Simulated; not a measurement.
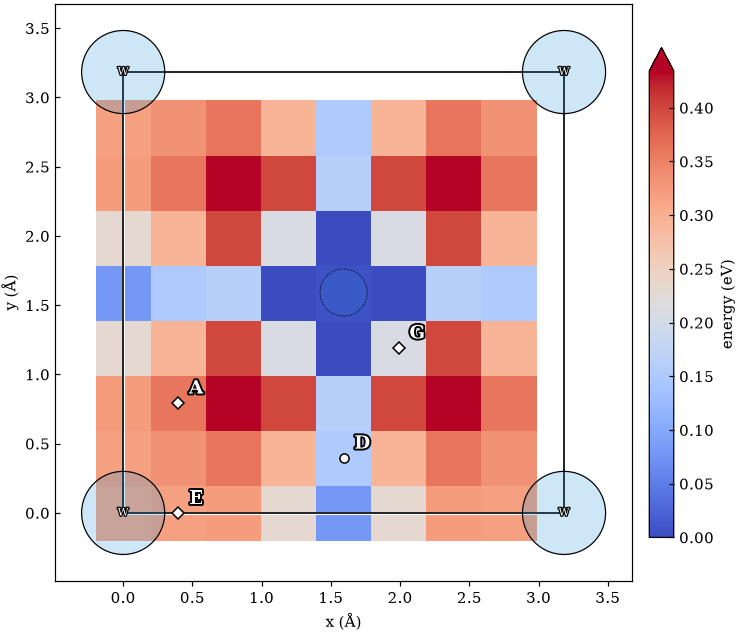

O on a W(100) slab cut from the Im-3m phase, its upper half relaxed before the scan (16 atoms of substrate and one adsorbate in a 2 × 2 cell). O is moved over the surface cell; relaxed at each place: the height of the adsorbate's atoms; substrate rigid; the origin of the map has the adsorbate above W13. Places are given modulo a cell vector. The map is drawn in real space over the plane of the surface. The scan uses an 8 × 8 grid; 15 points were computed and 49 follow by symmetry. Places are given in fractions of the 1 × 1 surface cell. Energies: eV, counted from the lowest grid point. The runs have no spin polarisation; a magnetic state may lie lower. These are results of DFT PBE, scalar-relativistic, plane waves, PAW, not measurements. Settings: cutoff 420 eV, k-mesh 4×4×1, gaussian smearing 0.1 eV, no spin polarisation.

The picture shows one coloured cell a grid point, labelled circles for the atoms of the top layer and small ones for the second layer, the outline of one cell of the plane, one colour for all values above the top of the scale, lettered points.

Q: Rank the lettered points by energy, lowest first.

A: D (0.151 eV), G (0.209 eV), E (0.318 eV), A (0.360 eV).

PAW datasets: the set soft_1.

The run behind this (17 atoms in its input) took 25 min on 8 threads of Arm Neoverse N1. Launch command: `dft run input.yaml --threads 8 --pin off --max-ram 22528MiB --backend cpu --events-out ev --progress --plain --runs-dir out`. The host was shared, so the time is rough. The program was a development build.
